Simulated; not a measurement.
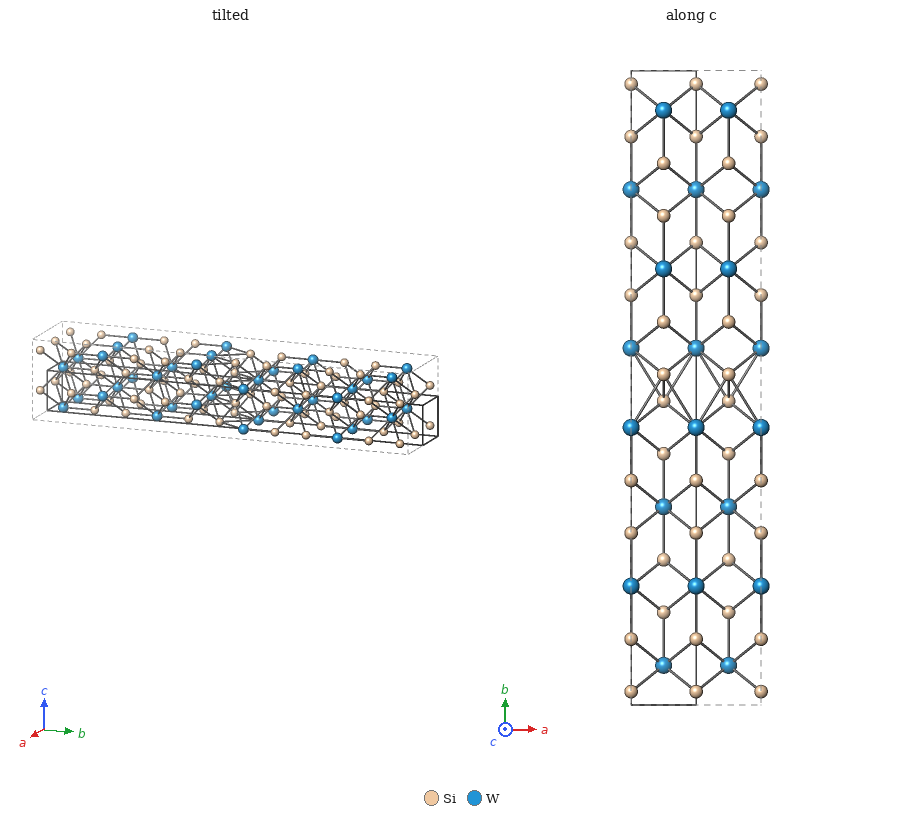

Figure: ball-and-stick view slightly off an axis and along the c axis. Shown are 2×1×2 repeats of the conventional unit cell, one of them outlined in solid lines. Cell: a = 3.202 Å, b = 31.263 Å, c = 3.202 Å, α = 90.00°, β = 90.00°, γ = 90.00°.

Explain the picture.

- The formula is Si₂W.
- The symmetry is that of Cmcm (No. 63), on a base-centred orthorhombic lattice.
- Atoms per cell: 24 (16 Si, 8 W).

Origin of the cell: a structure as deposited in the Crystallography Open Database. The cell was then strained or its atoms displaced on purpose. It went into a calculation with the program.

At this level of theory the cell isn't at rest (compressed, at 6 GPa and force components up to 4.8 eV/Å), so its distances can differ from those at equilibrium, the more so the softer the solid.

The PBEsol single point behind this (12 atoms in its input) took 49 s of wall time on 2 threads of Arm Neoverse V2, with a peak memory of 1.2 GiB. The host was shared with other jobs. The program was a development build.
